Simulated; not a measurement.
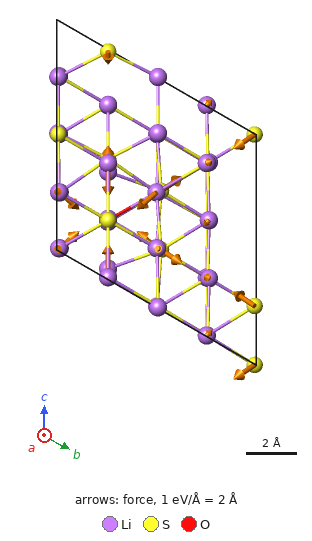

Starting geometry of a defect cell of composition Li32S16O (cell charge −2) with the computed forces as orange arrows. The picture is a ball-and-stick view of the cell of the calculation (origin shifted), seen along the a axis.

Case: O interstitial, charge -2, atoms relaxed at the host's cell.

The calculation used DFT PBEsol, scalar-relativistic, plane waves, PAW. (plane-wave cutoff 420 eV; k-point mesh 2 × 2 × 2; occupations gaussian; smearing width 0.01 eV; mesh shifted by (0.5, 0.5, 0.5); no spin polarisation; atoms relaxed in a fixed cell; force threshold 0.025 eV/Å; at most 45 steps)

### What follows when this structure is relaxed?

It isn't relaxed: the largest force vector, on S atoms, is 0.66 eV/Å. The final displacements follow the starting forces only in part (cosine between the two patterns 0.60). The largest moves, 0.30 Å, are those of Li atoms. Largest moves by element: Li 0.30 Å, S 0.09 Å. O stays in place. The cell doesn't change. Near-neighbour distances that change, for instance: Li–Li 2.739 → 2.396 Å, Li–S 2.522 → 2.819 Å, Li–O 2.375 → 2.078 Å, Li–Li 2.538 → 2.389 Å. Among the angles between lasting bonds that change: S–Li–O 74.9° → 82.3°, S–Li–S 105.1° → 97.7°, S–Li–S 104.3° → 97.7°. The energy falls by 0.459 eV per cell of the calculation in 4 accepted moves (5 points after the start). Largest force component: 0.66 eV/Å at the start, 0.024 eV/Å at the end. 1 step only repeated the SCF at the same geometry. Cost: 25 s on 4 threads of AMD EPYC 9R45 96-Core Processor (Zen 5), with other jobs on the host, peak memory 2.3 GiB.

Limits of the set-up: the cell is charged, on a uniform background, and energies carry no finite-size correction.
